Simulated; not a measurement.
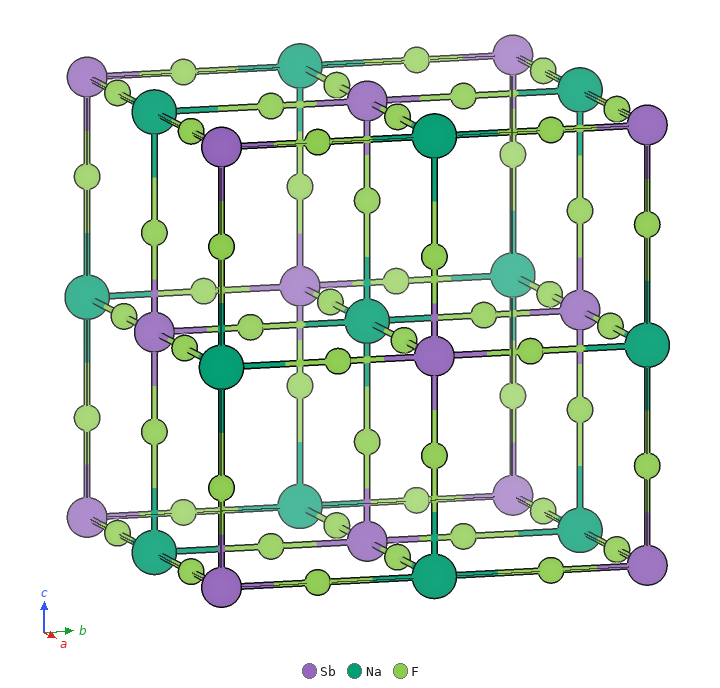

Ball-and-stick drawing of the structure, looking slightly off an axis. The wireframe shows the conventional unit cell. Cell: a = 8.30 Å, b = 8.30 Å, c = 8.30 Å, α = 90.00°, β = 90.00°, γ = 90.00°.

The geometry is that of a structure as deposited in the Crystallography Open Database, scaled to 103.9 % of the listed volume, without relaxation. It was run through an electronic-structure code as a DFT input.

Notes on the structure:

Answer. The solid is NaSbF6. The atoms follow space group Fm-3m (No. 225); the Bravais lattice is face-centred cubic. One cell contains 4 Na, 4 Sb, 24 F, 32 atoms in all. Sb is linked to six F in an octahedral arrangement at about 1.9 Å. Na bonds to six F in an octahedral arrangement at about 2.3 Å. About every F there is one Sb and one Na in a nearly linear arrangement (about 1.9 Å to Sb, 2.3 Å to Na). With all bonds counted the structure is a three-dimensional framework. Leaving out the bonds to Na, what remains is separate SbF6 groups.

The numbers come from DFT, PAW plane waves, PBE, using a 420 eV plane-wave basis, k-points about 0.22 Å⁻¹ apart, Fermi-Dirac smearing of 0.1 eV, no spin polarisation.

Classify it as metallic or gapped, with the value.

Answer. An insulator at this level, with a gap of 5.59 eV on the k-mesh.

What charge does Bader's analysis assign to each element?

Answer. Na +0.92 e; Sb +3.33 e; F -0.71 e.

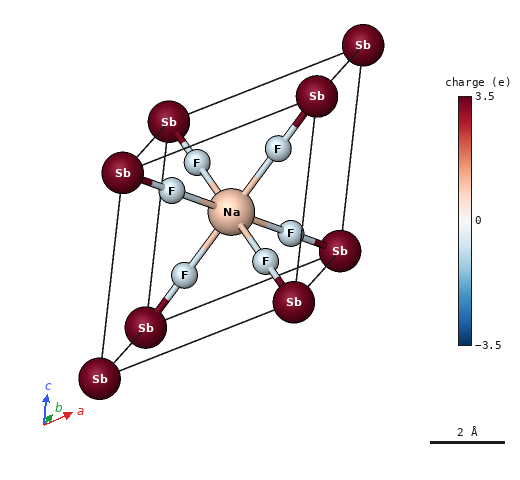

The atoms coloured by those charges. The run's cell of 8 atoms is drawn, so axes and origin can differ from the first picture.

Is this an equilibrium geometry for the method given?

Answer. No. The largest force is 1.01 eV/Å, on F. The pressure is 5.4 GPa, so the cell would expand.

Cost: the run behind this (8 atoms in its input) needed 50 s on one thread (processor not recorded). The program was a development build.
